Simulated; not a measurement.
# FeS2 (Pnnm): which magnetic order lies lowest

Aim: at the geometry relaxed with parallel moments, start FeS2 (Pnnm) in several magnetic orders and compare their energies.

The COD entry's cell or inner coordinates are ideal or old and differ from later refinements, so a difference from it is no clean test against experiment.

Method: DFT PBE, scalar-relativistic, plane waves, PAW.

## (1) Starting point

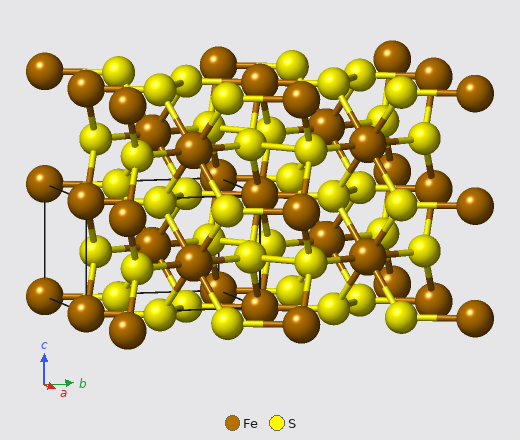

Start, viewed slightly off an axis; iron orange, sulfur yellow. 2×2×2 cells are drawn. Atoms on the faces are drawn again on the opposite ones.

As a file:

```cif
data_structure
_symmetry_space_group_name_H-M 'P 1'
_symmetry_Int_Tables_number 1
_cell_length_a 4.4389
_cell_length_b 5.4098
_cell_length_c 3.3893
_cell_angle_alpha 90.000
_cell_angle_beta 90.000
_cell_angle_gamma 90.000
_cell_volume 81.39
loop_
_atom_site_label
_atom_site_type_symbol
_atom_site_fract_x
_atom_site_fract_y
_atom_site_fract_z
_atom_site_occupancy
Fe1 Fe 0.00000 0.00000 0.00000 1
Fe2 Fe 0.50000 0.50000 0.50000 1
S1 S 0.20627 0.37519 0.00000 1
S2 S 0.29373 0.87519 0.50000 1
S3 S 0.79373 0.62481 0.00000 1
S4 S 0.70627 0.12481 0.50000 1
```

An earlier run at PBE left this cell at 13.565 Å³/atom and 0.00 GPa (6×6×8 mesh).

## (2) Antiferromagnetic, in the cell as typed

input.yaml reads:

```yaml
crystal:
  lattice:
    - [4.438910804, 0.0, 0.0]
    - [0.0, 5.4098083828, 0.0]
    - [0.0, 0.0, 3.3893410018]
  atoms:
    - { symbol: Fe, position: [0.0, 0.0, 0.0], spin: 4.0 }
    - { symbol: Fe, position: [0.5, 0.5, 0.5], spin: -4.0 }
    - { symbol: S, position: [0.2062737197, 0.3751856995, 0.0] }
    - { symbol: S, position: [0.2937262803, 0.8751856995, 0.5] }
    - { symbol: S, position: [0.7937262803, 0.6248143005, 0.0] }
    - { symbol: S, position: [0.7062737197, 0.1248143005, 0.5] }
basis:
  ecutwfc: 420
  ecutrho_ratio: 4
kpoints:
  mp_grid: { grid: [6, 6, 8] }
hamiltonian:
  xc: pbe
scf:
  occupations: { method: gaussian, width: 0.05 }
  lower_state_search: "off"
output:
  forces: true
  stress: true
  eigenvalues: true
  populations: true
magnetization:
  spin_polarized: true
```

Started as:

```sh
$ dft run input.yaml --threads 4 --pin off --max-ram 10240MiB --backend cpu --events-out ev --progress --plain --runs-dir out
```

The log of the run, shortened:

```text
Warning: RAYON_NUM_THREADS=4 ignored (pool sized by the plan → 4); use --threads N
[...]
Pseudopotentials: kind: paw
Pseudopotential: Fe, paw, valence charge 16, recommended cutoff 420 eV (normal), Fe.paw
Pseudopotential: S, paw, valence charge 6, recommended cutoff 420 eV (normal), S.paw
Functional definition: PBE
[...]
Crystal: 6 atoms, lattice volume = 81.390 Å³
Basis set: ecut = 420 eV, 1603 PW (Γ), exchange–correlation on 60×80×48 points (8 copies of the dense FFT grid, shifted against one another)
Bands: 39, of which v1, the nominal top of the filled ones, is band 28 counted from 1 (27 counted from 0)
Symmetry: 4 space group operations
Space group: P2/m (ITA 10), of the structure as read, at distance tolerance 4.3e-5 Å
Magnetic group: BNS 58.397 (UNI 495), of the structure as read, at distance tolerance 4.3e-5 Å
k-points: 100 of 288
[...]
Starting moments: Σ|m| = 8 μB on 2 of 6 sites
Starting magnetic order: altermagnet, d-wave, planar spin-momentum locking; spin-degenerate planes through Γ normal to [0 1 0], [1 0 0] of the run's lattice
[...]
SCF iter   1: F=—  HF=-12571.892185 eV  |F-HF|=—  |Δ(HF+E_count)|=         —  Δρ=1.44e-1 (↑1.44e-1 ↓1.44e-1)  dr2=1.96e1  dr2_m=1.23e1  M=0.000 μB ∫|m|=3.676 μB  β_m=0.30  ethr=3.10e-3  ⟨swp⟩=5.8  Hψ=31650  notcnv=0  defer=97
[...]
spin=Collinear: Kerker preconditioning applied to the charge; magnetization (m = ρ↑ − ρ↓) channel mixes plain (no charge-response kernel on spin).
[...]
WARN: the starting moments were not kept: the SCF closed with an absolute magnetisation of 8.4e-6 μB, where they sum to 8 μB in size (2 sites). That is at most 0.1 of that sum. Measured as dr2_m measures the in/out step, that magnetisation stands 1.4e-11 eV from none, at or under the [...]
SCF converged after 16 iterations
Magnetization: 0.0000 μB (28.0000 up, 28.0000 down)
Absolute magnetization: 0.0000 μB (∫|ρ↑−ρ↓|, with the PAW one-centre terms)
Spin contamination: 0.0000 ħ² per cell (⟨S²⟩ above its minimum at these occupations)
Per-site moments (μB) at R_I (Å): [(-8.429525653913701e-7, 0.9184950966815852), (9.239931099194125e-7, 0.9184950966815852), (-4.4620408512288194e-7, 0.9184950966815852), (3.8050390702702796e-7, 0.9184950966815855), (-4.462040850698025e-7, 0.9184950966815852), (3.8050390708776716e-7, [...]
Free energy (F): -12572.414649 eV
[...]
E sigma→0 (E₀):  -12572.414649 eV
Fermi energy:    12.926574 eV
[...]
--- Forces (eV/Å), atoms counted from 1 ---
  atom   1  Fe     0.00000000     0.00000000     0.00000000
  atom   2  Fe     0.00000000     0.00000000     0.00000000
  atom   3  S     -0.00087984    -0.00091046     0.00000000
  atom   4  S      0.00087706    -0.00090466     0.00000000
  atom   5  S      0.00087984     0.00091046     0.00000000
  atom   6  S     -0.00087706     0.00090466     0.00000000
[...]
--- Stress (GPa, compression-positive) ---
        0.000674      -0.000024       0.000000
       -0.000023      -0.025706       0.000000
        0.000000       0.000000       0.021210
  P = ⅓ Tr σ = -0.0013 GPa (-0.013 kbar)
--- Band table (eV; the first three rows and the last of 200) ---
[...]
--- Löwdin populations: 6 sites ---
  site symbol       q [e]    m [muB]
     0     Fe     15.7101    -0.0000
     1     Fe     15.7101     0.0000
     2      S      5.9811    -0.0000
     3      S      5.9811     0.0000
     4      S      5.9811    -0.0000
     5      S      5.9811     0.0000
  spilling = 0.011701 (of n_electrons = 56.000000)
```

It took 12 s on 4 threads of AMD EPYC 7R13 (Zen 3), shared host; peak memory 0.77 GiB.

Read off: volume 13.565 Å³/atom, pressure 0.00 GPa, gap on the mesh 0.90 eV, no moment left.

In this order, neighbours among magnetic atoms: 2 of 2 parallel, 0 of 8 parallel (shell by shell, nearest first).

## (3) Antiferromagnetic, propagation vector (0, 0, 1/2)

input.yaml reads:

```yaml
crystal:
  lattice:
    - [4.438910804, 0.0, 0.0]
    - [0.0, 5.4098083828, 0.0]
    - [0.0, 0.0, 6.7786820037]
  atoms:
    - { symbol: Fe, position: [0.0, 0.0, 0.0], spin: 4.0 }
    - { symbol: Fe, position: [0.5, 0.5, 0.25], spin: 4.0 }
    - { symbol: S, position: [0.2062737197, 0.3751856995, 0.0] }
    - { symbol: S, position: [0.2937262803, 0.8751856995, 0.25] }
    - { symbol: S, position: [0.7937262803, 0.6248143005, 0.0] }
    - { symbol: S, position: [0.7062737197, 0.1248143005, 0.25] }
    - { symbol: Fe, position: [0.0, 0.0, 0.5], spin: -4.0 }
    - { symbol: Fe, position: [0.5, 0.5, 0.75], spin: -4.0 }
    - { symbol: S, position: [0.2062737197, 0.3751856995, 0.5] }
    - { symbol: S, position: [0.2937262803, 0.8751856995, 0.75] }
    - { symbol: S, position: [0.7937262803, 0.6248143005, 0.5] }
    - { symbol: S, position: [0.7062737197, 0.1248143005, 0.75] }
basis:
  ecutwfc: 420
  ecutrho_ratio: 4
kpoints:
  mp_grid: { grid: [6, 4, 4] }
hamiltonian:
  xc: pbe
scf:
  occupations: { method: gaussian, width: 0.05 }
  lower_state_search: "off"
output:
  forces: true
  stress: true
  eigenvalues: true
  populations: true
magnetization:
  spin_polarized: true
```

Started as:

```sh
$ dft run input.yaml --threads 4 --pin off --max-ram 10240MiB --backend cpu --events-out ev --progress --plain --runs-dir out
```

The log of the run, shortened:

```text
Warning: RAYON_NUM_THREADS=4 ignored (pool sized by the plan → 4); use --threads N
[...]
[... 4 set-up lines as earlier in the session ...]
[...]
Crystal: 12 atoms, lattice volume = 162.781 Å³
Basis set: ecut = 420 eV, 3203 PW (Γ), exchange–correlation on 60×80×96 points (8 copies of the dense FFT grid, shifted against one another)
Bands: 77, of which v1, the nominal top of the filled ones, is band 56 counted from 1 (55 counted from 0)
[... 1 set-up line as earlier in the session ...]
Space group: P21212 (ITA 18), of the structure as read, at distance tolerance 5.5e-5 Å
Magnetic group: BNS 18.21 (UNI 119), of the structure as read, at distance tolerance 5.5e-5 Å
k-points: 36 of 96 (time reversal used)
[...]
Starting moments: Σ|m| = 16 μB on 4 of 12 sites
Starting magnetic order: antiferromagnet; a translation exchanges its spin sublattices: spin-degenerate at every k-point
[...]
WARN: the starting moments were not kept: the SCF closed with an absolute magnetisation of 1.4e-5 μB, where they sum to 16 μB in size (4 sites). That is at most 0.1 of that sum. Measured as dr2_m measures the in/out step, that magnetisation stands 2.3e-11 eV from none, at or under the [...]
  atom   2  Fe    -0.00000000     0.00000000     0.00000098
  atom   3  S     -0.00111512    -0.00060437    -0.00000017
  atom   4  S      0.00111512    -0.00060437     0.00000017
  atom   5  S      0.00111512     0.00060437    -0.00000017
  atom   6  S     -0.00111512     0.00060437     0.00000017
  atom   7  Fe     0.00000000     0.00000000    -0.00000098
  atom   8  Fe    -0.00000000    -0.00000000     0.00000098
[...]
--- Stress (GPa, compression-positive) ---
        0.004019      -0.000000       0.000000
       -0.000000      -0.024660      -0.000000
        0.000000      -0.000000       0.018167
  P = ⅓ Tr σ = -0.0008 GPa (-0.008 kbar)
--- Band table (eV; the first three rows and the last of 72) ---
[...]
--- Löwdin populations: 12 sites ---
  site symbol       q [e]    m [muB]
     0     Fe     15.7101    -0.0000
     1     Fe     15.7101    -0.0000
     2      S      5.9811     0.0000
     3      S      5.9811     0.0000
     4      S      5.9811     0.0000
     5      S      5.9811     0.0000
     6     Fe     15.7101     0.0000
     7     Fe     15.7101     0.0000
     8      S      5.9811    -0.0000
     9      S      5.9811    -0.0000
    10      S      5.9811    -0.0000
    11      S      5.9811    -0.0000
  spilling = 0.011701 (of n_electrons = 112.000000)
```

It took 15 s on 4 threads of AMD EPYC 7R13 (Zen 3), shared host; peak memory 0.94 GiB.

Result: volume 13.565 Å³/atom, pressure 0.00 GPa, mesh gap 0.90 eV, no moment left.

In this order, neighbours among magnetic atoms: 0 of 2 parallel, 4 of 8 parallel (shell by shell, nearest first).

## (4) No spin polarisation

input.yaml reads:

```yaml
crystal:
  lattice:
    - [4.438910804, 0.0, 0.0]
    - [0.0, 5.4098083828, 0.0]
    - [0.0, 0.0, 3.3893410018]
  atoms:
    - { symbol: Fe, position: [0.0, 0.0, 0.0] }
    - { symbol: Fe, position: [0.5, 0.5, 0.5] }
    - { symbol: S, position: [0.2062737197, 0.3751856995, 0.0] }
    - { symbol: S, position: [0.2937262803, 0.8751856995, 0.5] }
    - { symbol: S, position: [0.7937262803, 0.6248143005, 0.0] }
    - { symbol: S, position: [0.7062737197, 0.1248143005, 0.5] }
basis:
  ecutwfc: 420
  ecutrho_ratio: 4
kpoints:
  mp_grid: { grid: [6, 6, 8] }
hamiltonian:
  xc: pbe
scf:
  occupations: { method: gaussian, width: 0.05 }
output:
  forces: true
  stress: true
  eigenvalues: true
```

Started as:

```sh
$ dft run input.yaml --threads 4 --pin off --max-ram 10240MiB --backend cpu --events-out ev --progress --plain --runs-dir out
```

The log of the run, shortened:

```text
Warning: RAYON_NUM_THREADS=4 ignored (pool sized by the plan → 4); use --threads N
[...]
[... 4 set-up lines as earlier in the session ...]
[...]
Crystal: 6 atoms, lattice volume = 81.390 Å³
Basis set: ecut = 420 eV, 1603 PW (Γ), exchange–correlation on 60×80×48 points (8 copies of the dense FFT grid, shifted against one another)
Bands: 34, of which v1, the nominal top of the filled ones, is band 28 counted from 1 (27 counted from 0)
Symmetry: 8 space group operations
Space group: Pnnm (ITA 58), of the structure as read, at distance tolerance 4.3e-5 Å
k-points: 80 of 288
[...]
SCF iter   1: F=—  HF=-12572.417514 eV  |F-HF|=—  |Δ(HF+E_count)|=         —  Δρ=6.30e-3  dr2=9.21e-3  ethr=1.77e-3  ⟨swp⟩=6.3  Hψ=11323  notcnv=0
[...]
SCF iter   6: F=-12572.414649 eV  HF=-12572.414649 eV  |F-HF|=7.12e-9  |Δ(HF+E_count)|=   3.46e-7  Δρ=1.07e-5  dr2=8.02e-8  ethr=1.79e-10  ⟨swp⟩=5.2  Hψ=12216  notcnv=0
[...]
SCF converged after 6 iterations
Free energy (F): -12572.414649 eV
[...]
E sigma→0 (E₀):  -12572.414649 eV
Fermi energy:    12.926626 eV
[...]
--- Forces (eV/Å), atoms counted from 1 ---
  atom   1  Fe     0.00000000    -0.00000000     0.00000000
  atom   2  Fe    -0.00000000     0.00000000     0.00000000
  atom   3  S     -0.00085071    -0.00090770     0.00000000
  atom   4  S      0.00085071    -0.00090770     0.00000000
  atom   5  S      0.00085071     0.00090770     0.00000000
  atom   6  S     -0.00085071     0.00090770     0.00000000
[...]
--- Stress (GPa, compression-positive) ---
        0.000515       0.000000       0.000000
        0.000000      -0.025684       0.000000
        0.000000       0.000000       0.020923
  P = ⅓ Tr σ = -0.0014 GPa (-0.014 kbar)
--- Band table (eV; the first three rows and the last of 80) ---
[...]
```

It took 2.7 s on 4 threads of AMD EPYC 7R13 (Zen 3), shared host; peak memory 0.54 GiB.

This gives: volume 13.565 Å³/atom, pressure 0.00 GPa, mesh gap 0.90 eV.

## (5) The orders side by side

Orders of one name are numbered as they were run above.

```
                                            order  above the lowest (meV/atom)  largest moment (μB)  pressure (GPa)  gap on the mesh (eV)  order kept
                                    ferromagnetic                          0.0                 0.00             0.0                  0.90          no
          antiferromagnetic, in the cell as typed                          0.0                 0.00             0.0                  0.90          no
antiferromagnetic, propagation vector (0, 0, 1/2)                          0.0                 0.00             0.0                  0.90          no
                             no spin polarisation                          0.0                 0.00             0.0                  0.90         yes
```

The first row is the run of the earlier session that started with parallel moments (-2095.4024 eV/atom).

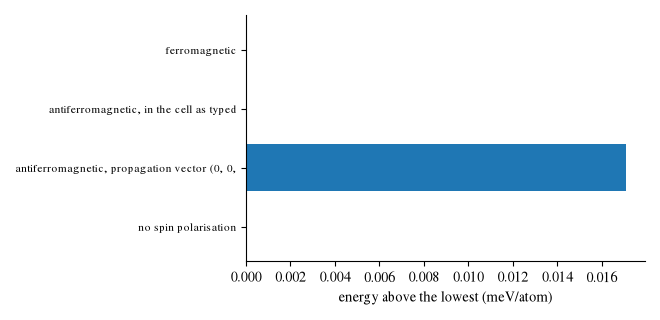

Energy of each order.

The work goes on in this order: no spin polarisation, the lowest.

## (6) Seeking zero pressure in the chosen order

Changes to input.yaml since step 4:

```diff
@@ -16,3 +16,3 @@
 kpoints:
-  mp_grid: { grid: [6, 6, 8] }
+  mp_grid: { grid: [6, 4, 8] }
 hamiltonian:
@@ -25 +25,5 @@
   eigenvalues: true
+relax:
+  f_tol: 0.01
+  max_steps: 30
+  cell: { stress_tol: 0.05 }
```

Started as:

```sh
$ dft run input.yaml --threads 4 --pin off --max-ram 10240MiB --backend cpu --events-out ev --progress --plain --runs-dir out
```

The log of the run, shortened:

```text
Warning: RAYON_NUM_THREADS=4 ignored (pool sized by the plan → 4); use --threads N
[...]
[... 4 set-up lines as earlier in the session ...]
[...]
Crystal: 6 atoms, lattice volume = 81.390 Å³
Basis set: ecut = 420 eV, 1603 PW (Γ), exchange–correlation on 60×80×48 points (8 copies of the dense FFT grid, shifted against one another)
Bands: 34, of which v1, the nominal top of the filled ones, is band 28 counted from 1 (27 counted from 0)
[... 2 set-up lines as earlier in the session ...]
k-points: 60 of 192
[...]
SCF iter   1: F=—  HF=-12572.417403 eV  |F-HF|=—  |Δ(HF+E_count)|=         —  Δρ=6.30e-3  dr2=9.26e-3  ethr=1.77e-3  ⟨swp⟩=6.2  Hψ=8455  notcnv=0
[...]
--- Stress (GPa, compression-positive) ---
        0.004014       0.000000       0.000000
        0.000000      -0.024567       0.000000
        0.000000       0.000000       0.018209
  P = ⅓ Tr σ = -0.0008 GPa (-0.008 kbar)
--- Band table (eV; the first three rows and the last of 60) ---
[...]
--- Relaxed structure (1 steps of the walk, 1 accepted, 1 SCFs on fresh bases) ---
  F+E_penalty+E_count = -12572.41454613 eV   max|allowed force component| = 1.117e-3 eV/Å   (the final SCF, on the basis selected at the relaxed cell)
  cell:  # Å, volume = 81.3905 Å³
    - [4.438910804, 0.0, 0.0]
    - [0.0, 5.4098083828, 0.0]
    - [0.0, 0.0, 3.3893410018]
  atoms:
    - { symbol: Fe, position: [0.0, 0.0, 0.0] }
    - { symbol: Fe, position: [0.49999999999999994, 0.4999999999999999, 0.4999999999999999] }
    - { symbol: S, position: [0.20627371969999997, 0.3751856994999999, 0.0] }
    - { symbol: S, position: [0.2937262802999999, 0.8751856994999998, 0.4999999999999999] }
    - { symbol: S, position: [0.7937262802999999, 0.6248143004999999, 0.0] }
    - { symbol: S, position: [0.7062737197, 0.12481430049999998, 0.4999999999999999] }
```

Run time: 4.1 s. Hardware: 4 threads of AMD EPYC 7R13 (Zen 3), shared host; peak memory 0.53 GiB.

How the relaxation went:

```
step  energy from step 1 (meV/atom)  largest force component (eV/Å)  pressure (GPa)  volume (Å³/atom)
   1                            0.0                           0.001            0.00            13.565
   2                            0.0                           0.001            0.00            13.565
```

Step 1 is the start. Step 2 repeats the geometry before it on a plane-wave basis chosen anew for the final cell, which leaves the energy as it was. The run keeps the 8 symmetry operations that it found, so it can't reach a distortion that breaks them.

Result: volume 13.565 Å³/atom, pressure 0.00 GPa, mesh gap 0.90 eV.

## (7) What came out

```
                  quantity                      value
              orders tried                          4
                    lowest       no spin polarisation
      largest moment there                    0.00 μB
volume in the chosen order  13.57 Å³/atom at 0.00 GPa
```

In words: Of the orders that kept their pattern, the lowest is: no spin polarisation. Where the order wasn't kept, moments died or turned during the run, so that row belongs to another state than the one started. Only these orders were tried, at zero temperature; the one found in experiment may not be among them. A run loses the moments it was seeded with; other starts can end magnetic.
